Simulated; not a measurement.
**LiW4S8 (cell charge +1, with a compensating background) (cell with a defect): density, localisation and related maps**

```
CELL_PARAMETERS angstrom
3.12631 0.00000 0.00000
-1.56315 2.70746 0.00000
0.00000 0.00000 35.28411
ATOMIC_POSITIONS crystal
W 0.66667 0.33333 0.38580
W 0.66667 0.33333 0.83064
W 0.33333 0.66667 0.21603
W 0.33333 0.66667 0.55574
S 0.66667 0.33333 0.17166
S 0.66667 0.33333 0.51174
S 0.33333 0.66667 0.34159
S 0.33333 0.66667 0.78621
S 0.66667 0.33333 0.26003
S 0.66667 0.33333 0.60011
S 0.33333 0.66667 0.43001
S 0.33333 0.66667 0.87494
Li 0.33333 0.66667 0.94376
```

PAW files of the earlier set (soft_1).

Theory: DFT LDA, scalar-relativistic, plane waves, PAW.

The density is the valence pseudo-density of a PAW calculation; it isn't the true density close to the nuclei.

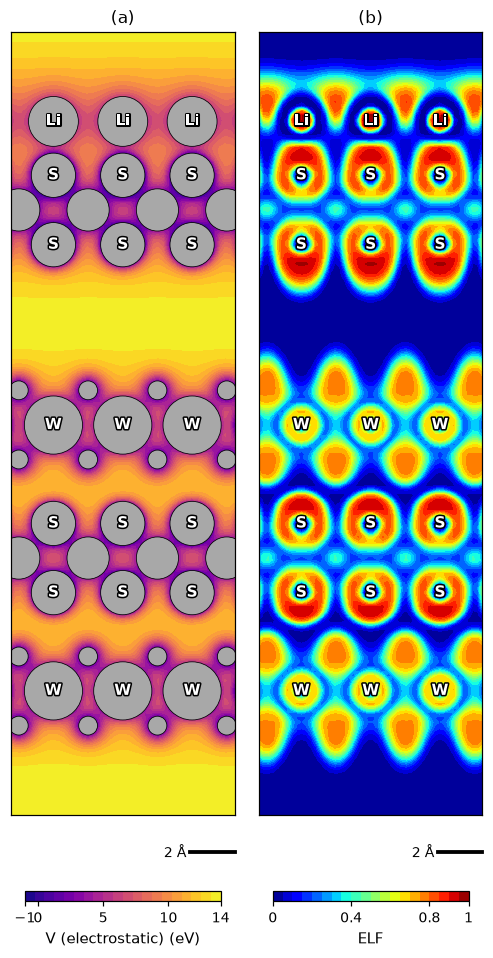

Figure 1. (a) electrostatic potential (local pseudopotential plus Hartree) felt by an electron; (b) ELF on the (100) plane of the calculation cell, a cut from vacuum to vacuum. Grey discs cover the atomic cores in the potential map.

Question: What do the fields say about this system?

Answer: The section cuts through W, S and Li sites.
Atoms just off the plane (W, 0.9 Å away and S, 0.9 Å away) can leave unmarked features too.
Li–S (2.43 Å): the ELF peaks at about 0.95 in the valence shell of S, 0.8 Å from its nucleus, and is about 0.90 at the midpoint.
The features right at W and Li lie inside the PAW spheres, where the map follows smoothed inner orbitals and isn't to be read closely.
Outside the cores the potential energy rises away from the atoms and is highest in the vacuum; its zero is arbitrary.

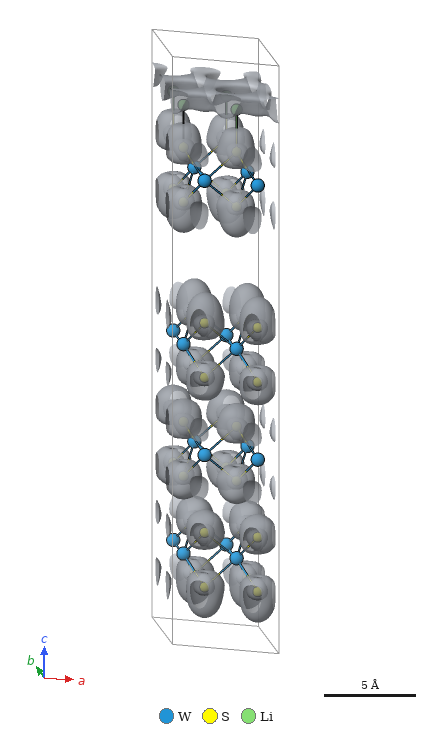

Figure 2. Isosurface of the electron localisation function at 0.7 (grey), seen slightly off an axis. Core shells and regions of very low density are left out. Sticks mark near contacts.

Question: Describe the localisation domains.

Answer: The surface consists of eight regions wrapped around S (the valence shell of each) and sheets that run through the cell in two directions, counted in one cell of 13 atoms. Counts are for one cell; the picture repeats the cell along the surface. Along the contacts the grid gives the following. W–S (2.38 Å): the ELF peaks at about 0.85 in the valence shell of S, 0.8 Å from its nucleus, and is about 0.45 at the midpoint.

Question: Does the calculation give a band gap?

Answer: It has no gap at the Fermi level at this level of theory.

The LDA relaxation behind this (13 atoms in its input) took 7.8 min on 4 threads of Arm Neoverse N1, with a peak memory of 0.8 GiB. Launch command: `dft run input.yaml --threads 4 --pin off --max-ram 8192MiB --backend cpu --events-out ev --progress --plain --runs-dir out`. The host was shared, and the program was a development build.
